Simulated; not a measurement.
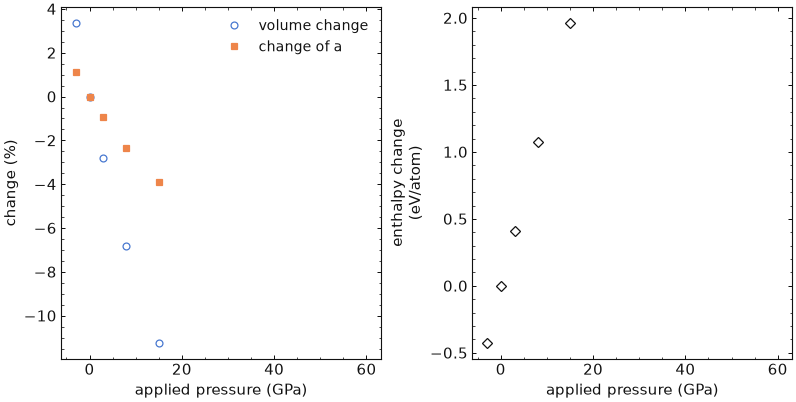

The picture above shows the volume change, change of a and enthalpy change against applied pressure for YAu, space group Pm-3m (No. 221).

Cell as given: a = 3.550 Å, b = 3.550 Å, c = 3.550 Å, α = 90.00°, β = 90.00°, γ = 90.00°; 2 atoms.

Method: volume, enthalpy and cell of a crystal along a series of hydrostatic pressures at zero temperature, keeping its symmetry; changes are against the given cell; the k mesh follows the cell and the gap; plane waves with PAW datasets, Γ-centred k mesh; energies extrapolated to zero smearing. Level: PBEsol, no spin polarisation.

- wave cutoff: 420 eV
- occupations: Gaussian
- k mesh at zero pressure: 12×12×12
- smearing width at zero pressure: 0.1 eV

The change of b equals the change of a; the change of c equals the change of a.

The points at applied pressure 30 GPa and 60 GPa are left out of the plot. What values does the calculation give there?

| applied pressure (GPa) | volume change (%) | change of a (%) | enthalpy change (eV/atom) |
| --- | --- | --- | --- |
| 30 | −18.20 | −6.48 | 3.75 |
| 60 | −27.17 | −10.03 | 6.97 |

Limits of the calculation: far from the equilibrium volume.

Cost: 7 timed runs behind this (inputs of 2 atoms) needed 3.6 to 15 s of wall time each (median 7.8 s), on one thread of Arm Neoverse V2 or Intel Xeon 6975P-C (Granite Rapids). For example: PBEsol cell relaxation, 12 s. The hosts were shared, and the program was a development build.
